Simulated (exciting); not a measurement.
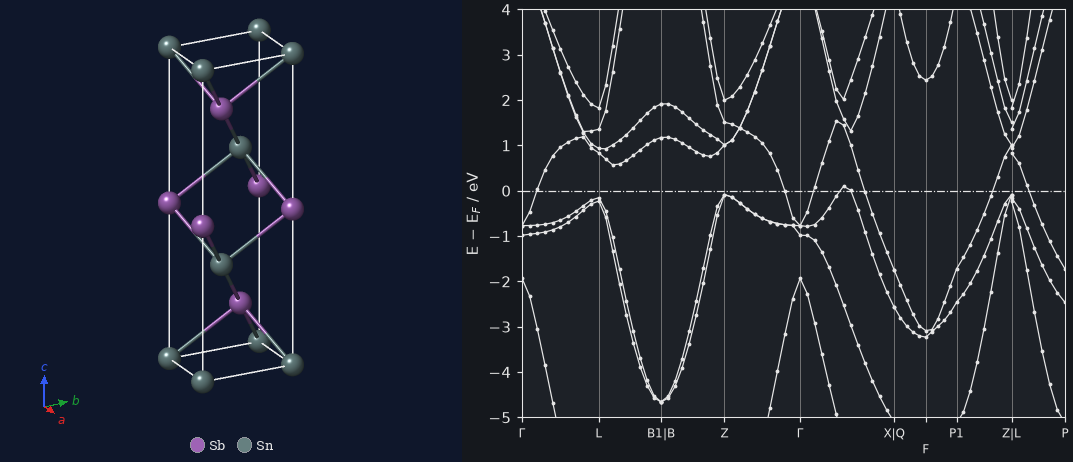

Band structure, beside the structure. Energies are counted from the Fermi level.

System: SnSb, space group R-3m (No. 166), 2 atoms in the primitive cell.

```cif
data_structure
_symmetry_space_group_name_H-M 'P 1'
_symmetry_Int_Tables_number 1
_cell_length_a 4.2343
_cell_length_b 4.2343
_cell_length_c 4.2343
_cell_angle_alpha 59.289
_cell_angle_beta 59.289
_cell_angle_gamma 59.289
_cell_volume 52.82
loop_
_atom_site_label
_atom_site_type_symbol
_atom_site_fract_x
_atom_site_fract_y
_atom_site_fract_z
_atom_site_occupancy
Sb1 Sb 0.50000 0.50000 0.50000 1
Sn1 Sn 0.00000 0.00000 0.00000 1
```

Level of theory: LDA, all-electron LAPW+lo, shipped species files, valence relativity iora*, no spin polarisation, no spin-orbit coupling, 8×8×8 k mesh, Fermi-Dirac smearing of 0.1 eV; code exciting sodium.

Does this material conduct, going by its bands?

A metal: bands cross the Fermi level along this path.

Spin-orbit coupling is left out, which matters for Sb and Sn. Bands are joined in order of energy, so crossings between the computed points show as kinks or gaps. In reduced coordinates of the cell that was run, L is (0.5, 0, 0), B1 is (0.5, 0.247, −0.247), B is (0.753, 0.5, 0.247), Z is (0.5, 0.5, 0.5), X is (0.374, 0, −0.374), Q is (0.626, 0.374, 0), F is (0.5, 0.5, 0), P1 is (0.626, 0.626, 0.247) and P is (0.753, 0.374, 0.374).

Timing: the LDA band structure behind this (2 atoms in its input) took 3.4 min on one thread of Arm Neoverse V1. Launch command: `OMP_NUM_THREADS=1 exciting_smp`. The host was shared, so the time is rough.
